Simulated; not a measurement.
Consider BN.

Input file:

```
crystal:
  lattice:
    - [4.2993, 0.0, 0.0]
    - [0.0, 4.2993, 0.0]
    - [0.0, 0.0, 2.5380337638]
  atoms:
    - { symbol: B, position: [0.1741337327, 0.8258662673, 0.5] }
    - { symbol: B, position: [0.3258662673, 0.3258662673, 0.0] }
    - { symbol: B, position: [0.6741337327, 0.6741337327, 0.0] }
    - { symbol: B, position: [0.8258662673, 0.1741337327, 0.5] }
    - { symbol: "N", position: [0.8123909516, 0.8123909516, 0.5] }
    - { symbol: "N", position: [0.3123909516, 0.6876090484, 0.0] }
    - { symbol: "N", position: [0.6876090484, 0.3123909516, 0.0] }
    - { symbol: "N", position: [0.1876090484, 0.1876090484, 0.5] }
basis:
  ecutwfc: 520.0
kpoints:
  mp_grid: { grid: [6, 6, 10] }
hamiltonian:
  xc: pbesol
  pseudopotentials: { kind: paw, paw: { folder: soft_1 } }
scf:
  occupations: { method: gaussian, width: 0.05 }
output:
  forces: true
  stress: true
  eigenvalues: true
  write_density: true
  write_potential: true
  elf: true
  volumetric_format: npy
```

Command:

```sh
dft run input.yaml --threads 2 --pin off --max-ram 4096MiB --backend cpu --events-out ev --progress --plain --runs-dir out
```

Below, planes, directions and counts refer to the conventional cell (a = 4.30 Å, b = 4.30 Å, c = 2.54 Å, α = 90.00°, β = 90.00°, γ = 90.00°).

Space group P4₂/mnm; a point of a scan over the structure, not its minimum; a cell that goes back to a database of computed crystals (as listed there, or changed since), not necessarily the ambient phase; not relaxed (largest force 0.4 eV/Å); computed pressure about 17 GPa in this cell; PAW files of the earlier set (soft_1).

All numbers below come from an electronic-structure code, DFT PBEsol, scalar-relativistic, plane waves, PAW.

Q: What will maps of the valence pseudo-density and electron localisation function show?

A: B–N (1.52 Å): ρ is about 1.5 e/Å³ halfway; the ELF peaks at about 0.95 between the atoms: a shared but strongly polarised pair.

Q: Does the calculation give a band gap?

A: It is gapped, with a Kohn–Sham gap of 4.5 eV on the k-point mesh (the band edges may lie off the mesh, which would make the gap smaller).

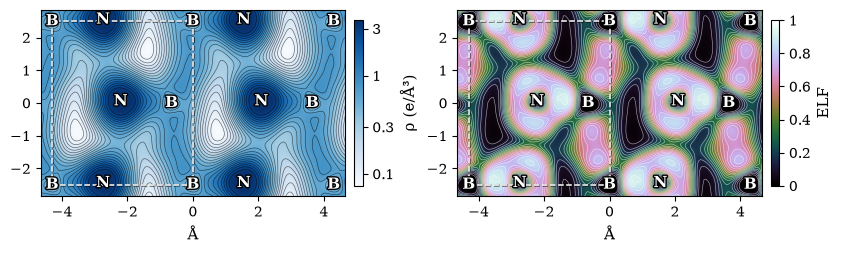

Computed valence pseudo-density and electron localisation function on the (101) plane of the conventional cell, in this order. Atoms just off the plane (B, 0.8 Å away and N, 0.8 Å away) can leave unmarked features too.

In a PAW calculation such maps are meaningful between the atoms, not at the nuclei.

Time and hardware: the PBEsol single point behind this (8 atoms in its input) took 6.8 s (wall time) on 2 threads of Arm Neoverse N1, with a peak memory of 0.35 GiB. The host was shared, and the program was a development build.
